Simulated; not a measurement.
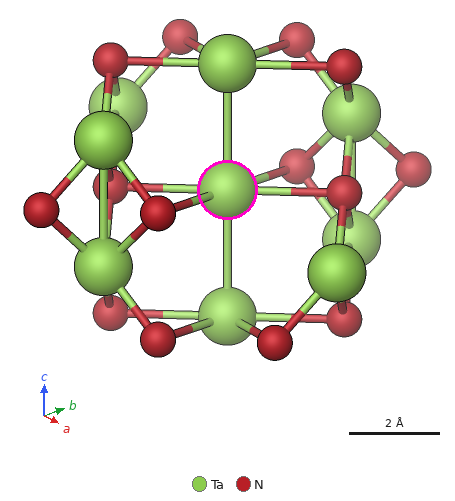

Perfect TaN. Style: ball-and-stick. Shown: the atoms within 4.8 Å of one point, in a slice 4.2 Å thick across the line of sight, slightly off an axis.

Theory: DFT PBE, scalar-relativistic, plane waves, PAW. (plane-wave cutoff 420 eV; k-point mesh 5 × 5 × 5; occupations gaussian; smearing width 0.1 eV; no spin polarisation) The cell is small and the k-mesh coarse, so the numbers are rough. The axes drawn are those of the host's conventional cell.

A tantalum atom is replaced by tungsten at the ringed place, in charge state 0. The supercell has 18 sites, and the atoms are relaxed at the host's cell.

Q: How do the neighbours respond?

A: In the host the Ta atom has 6 N at 2.63 Å, 2 Ta at 2.92 Å; the W atom ends with 6 N at 2.70 Å, 2 Ta at 2.87 Å. Of the host's atoms, a nitrogen atom moves furthest from its site, by 0.07 Å. Relaxing the atoms from the host's sites lowers the energy by 0.04 eV. At a tolerance of 0.02 Å the relaxed supercell has space group R-3m.

The relaxed defect, seen from the same direction:

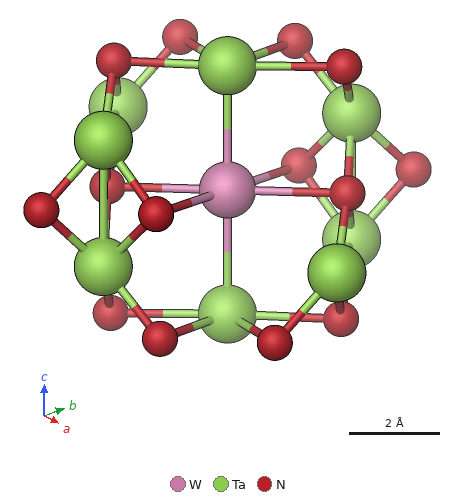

Wall-clock times with 18 atoms in the input, where recorded: PBE single point, 5.8 s on 4 threads of Intel Xeon at 2.6 GHz (Ice Lake); PBE relaxation, 28 s on 4 threads of AMD EPYC 9B14 (Zen 4). Each time covers all that its run computed. The machines were shared with other jobs. The program was a development build.
